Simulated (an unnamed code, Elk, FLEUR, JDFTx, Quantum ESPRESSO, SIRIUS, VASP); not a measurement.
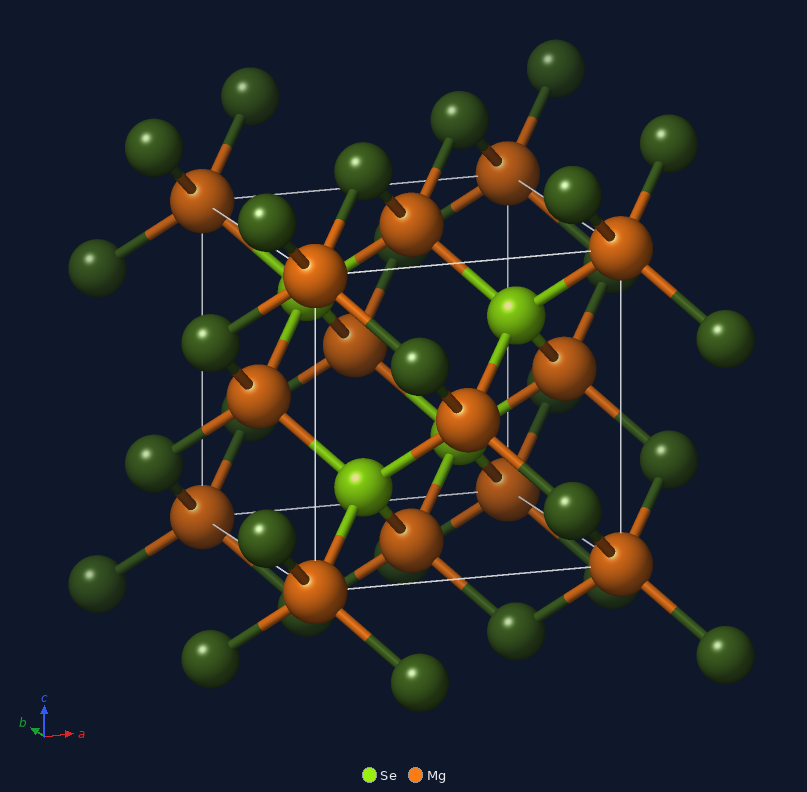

MgSe, zinc blende type, space group F-43m (No. 216), a = 5.938 Å, b = 5.938 Å, c = 5.938 Å, α = 90.00°, β = 90.00°, γ = 90.00° (26.17 Å³/atom). The structure above is drawn in ball-and-stick style and viewed slightly off an axis. The parallelepiped is the conventional unit cell. Outside the box, the atoms bonded to those within are drawn, in fainter colours. The cell is a structure listed in the Materials Project. It needn't be the stable form of this composition.

The cell was scaled uniformly, at fixed shape and fractional positions, in eight programs or potential sets. Alike in all runs: functional PBE; k mesh 8 × 8 × 8 on the run's cell of 2 atoms; occupations fermi-dirac, width 0.05 eV; no spin polarisation; no spin-orbit coupling.

Energies from Quantum ESPRESSO (SSSP 1.3 efficiency):

| volume (Å³/atom) | E − E(lowest point) (meV/atom) |
| --- | --- |
| 24.600 | 31.87 |
| 25.123 | 18.19 |
| 25.646 | 8.57 |
| 26.170 | 2.62 |
| 26.693 | 0.00 |
| 27.216 | 0.38 |
| 27.740 | 3.49 |

Fit a third-order Birch-Murnaghan equation of state to these points.

Answer. V0 = 26.88 Å³/atom (a0 = 5.991 Å), B0 = 45.5 GPa and B0′ = 4.1. V0 lies 2.7 % above the volume of the cell as given.

The same fit in all programs:

| program | V0 (Å³/atom) | a0 (Å) | B0 (GPa) | B0′ |
| --- | --- | --- | --- | --- |
| Quantum ESPRESSO (SSSP 1.3 efficiency) | 26.88 | 5.991 | 45.5 | 4.1 |
| JDFTx (PseudoDojo 0.5 standard) | 26.97 | 5.998 | 44.9 | 4.0 |
| SIRIUS (PseudoDojo 0.4.1 standard) | 26.96 | 5.997 | 44.9 | 4.1 |
| unnamed-code LAPW (all-electron) | 26.94 | 5.995 | 44.9 | 4.1 |
| unnamed code (unnamed-code PAW soft_1) | ? | ? | ? | ? |
| FLEUR (all-electron) | 26.94 | 5.996 | 44.9 | 4.1 |
| VASP (PBE potentials, release 64 Se, Mg) | 26.90 | 5.993 | 45.3 | 4.1 |
| Elk (all-electron) | 26.94 | 5.996 | 44.9 | 4.1 |

Estimate the row of the unnamed code (unnamed-code PAW soft_1).

Answer. V0 = 26.94 Å³/atom, a0 = 5.995 Å, B0 = 45.0 GPa and B0′ = 4.1. The other rows span 26.88 to 26.97 Å³/atom and 44.9 to 45.5 GPa.

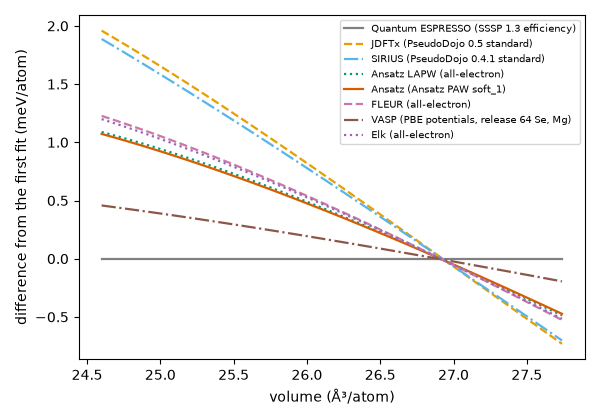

Each fitted curve, counted from its own minimum, less that of Quantum ESPRESSO (SSSP 1.3 efficiency). With one functional throughout, the spread comes from potentials, basis sets and numerical settings; B0′ is uncertain by a few tenths over so narrow a range.

Wall time of the runs with 2 atoms in the input, where recorded: PBE equation of state in the unnamed code (2 runs), 11 to 22 s each on one thread. The hosts were shared, so the times are rough. The unnamed code was a development build. Quantum ESPRESSO was version 7.5.
